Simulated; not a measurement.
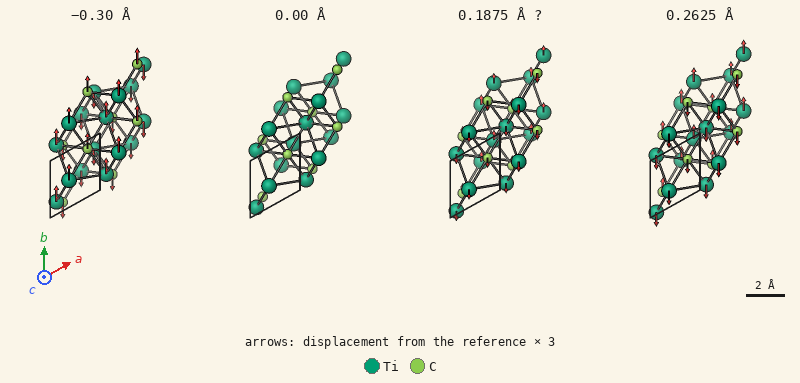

A crystal of Ti2C (R-3m): a normal mode of wave vector (1/2, 1/2, 1/2) of the primitive cell, folded into a doubled cell, (one arbitrary combination within a set of 2 degenerate modes) is frozen in with the cell fixed, the amplitude being the largest displacement of an atom. A ball-and-stick model of the cell of the calculation, repeated 1 × 1 × 1 with one cell outlined, repeated 2 × 2 × 1 with one cell outlined, seen along the c axis. Red arrows: displacements from the reference.

These are results of an electronic-structure code, DFT PBEsol, scalar-relativistic, plane waves, PAW, not measurements. Set-up: plane-wave cutoff 420 eV; k-point mesh 18 × 18 × 18; occupations gaussian; smearing width 0.15 eV; no spin polarisation. Energies (free energies at the smearing named) are counted from the relaxed crystal.

| largest displacement (Å) | ΔE (meV/cell) |
| --- | --- |
| −0.3000 | 217.6 |
| −0.1500 | 63.0 |
| 0.0000 | 0.0 |
| 0.0750 | 16.5 |
| 0.1125 | 36.4 |
| 0.1875 | ? |
| 0.2250 | 132.7 |
| 0.2625 | 173.7 |

**Estimate the missing energy from the other rows, and compare with the calculation.**

A straight line between the two neighbours gives 100.6 meV/cell. A cubic through the four nearest rows (0.0750, 0.1125, 0.2250, 0.2625) gives, with Lagrange weights, (−0.2000)(16.5) + (0.5000)(36.4) + (1.0000)(132.7) + (−0.3000)(173.7) = 95.5 meV/cell. The calculation gives 95.5 meV/cell, so the cubic is right to the digits shown and the straight line 5.1 meV/cell too high, as the curve bends upwards here.

The whole profile:

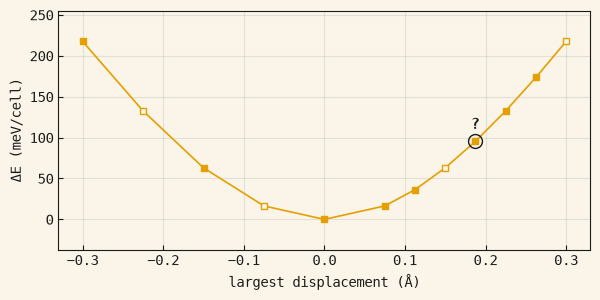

Limits of the set-up: without a dispersion correction the spacing of layers or molecules that only dispersion holds together is unreliable.

Time and hardware: 8 of the runs behind this (PBEsol single point; inputs of 6 atoms) took 40 s to 1.8 min of wall time each (median 85 s), on 2 threads of Arm Neoverse V2 or Intel Xeon at 2.7 GHz. Launch command: `dft run input.yaml --threads 2 --pin off --max-ram 5120MiB --backend cpu --events-out ev --progress --plain --runs-dir out`. The hosts were shared, and the program was a development build.
